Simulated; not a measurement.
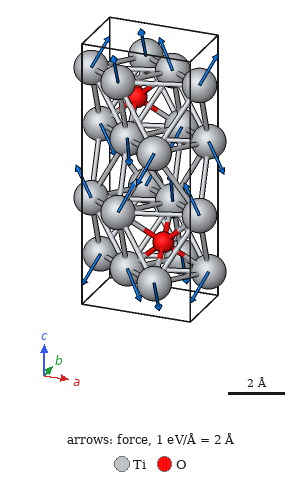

Starting geometry of a crystal of Ti₆O (built on the database_163 type) (coarse preliminary run) with the computed forces as blue arrows. Style: ball-and-stick. Shown: the cell of the calculation, slightly off an axis.

Case: structure reported for this formula (P-31c, No. 163).

The calculation used DFT r2SCAN, scalar-relativistic, plane waves, PAW. (plane-wave cutoff 500 eV; k-point mesh 6 × 6 × 2; occupations gaussian; smearing width 0.1 eV; no spin polarisation; cell and atoms relaxed; force threshold 0.04 eV/Å; at most 70 steps)

What follows when this structure is relaxed?

Answer. It isn't relaxed: the largest force vector, on Ti atoms, is 0.67 eV/Å. The atoms end up moving mostly along the starting forces (cosine between the two patterns 0.99). The largest moves relative to the cell, 0.060 Å, are those of Ti atoms. O stays in place. The volume changes by −1.7 %, with a = b 5.140 → 5.106 Å (−0.7 %), c 9.480 → 9.443 Å (−0.4 %). Near-neighbour distances that change, for instance: Ti–Ti 2.925 → 2.814 Å, Ti–Ti 2.924 → 3.027 Å, Ti–Ti 2.925 → 2.994 Å, Ti–Ti 2.968 → 2.909 Å. Among the angles between lasting bonds that change: Ti–O–Ti 89.2° → 91.8°, Ti–O–Ti 90.8° → 88.5°, Ti–O–Ti 89.1° → 91.3°. The space group stays P-31c (No. 163). After 3 accepted moves (5 points after the start) the energy has fallen by 0.282 eV per cell of the calculation. Largest force component: 0.57 eV/Å at the start, 0.017 eV/Å at the end. Pressure: −2.54 GPa at the start and −0.13 GPa at the end. The line search rejected the trial step at point 1 of the run, counted from 0. At 1 point the geometry stayed and the basis and grid were re-selected for the new cell (energy shift of 2.2 meV per cell of the calculation at most each time). Cost: 60 s on 4 threads of Arm Neoverse V2, on a shared host, peak memory 1.4 GiB.
